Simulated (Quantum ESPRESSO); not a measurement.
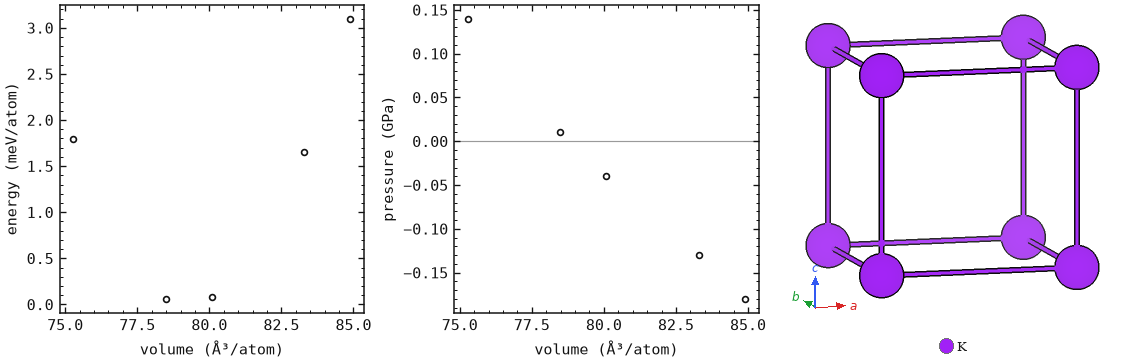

Plotted: energy and pressure against volume for K, space group Pm-3m (No. 221). The conventional cell is drawn beside the plot.

Structure:
```
K
1.0
     4.31044    0.00000    0.00000
     0.00000    4.31044    0.00000
     0.00000    0.00000    4.31044
K
1
Direct
  0.00000 0.00000 0.00000
```

How it was computed, with Quantum ESPRESSO 7.5: plane-wave DFT, no spin polarisation; energies at scaled volumes of the given cell, shape and fractions fixed, counted from the fit's minimum, third-order Birch-Murnaghan fit. Level: PBE.

| setting | value |
| --- | --- |
| k mesh | 6×6×6 |
| occupations | Fermi–Dirac |
| smearing width | 0.05 eV |
| potentials | SSSP 1.3 efficiency PBE |
| wave cutoff | 816.3 eV |
| density cutoff | 6531 eV |

The points at volume 76.88 Å³/atom and 81.69 Å³/atom are left out of the plot. What values does the calculation give there?

```tsv
volume (Å³/atom)	energy (meV/atom)	pressure (GPa)
76.88	0.61	0.07
81.69	0.63	-0.09
```

The PBE equation of state behind this took 2.3 min of wall time on one thread of Arm Neoverse V2. Launch command: `OMP_NUM_THREADS=1 pw.x -in pw.in > pw.out`. The host was shared with other jobs.
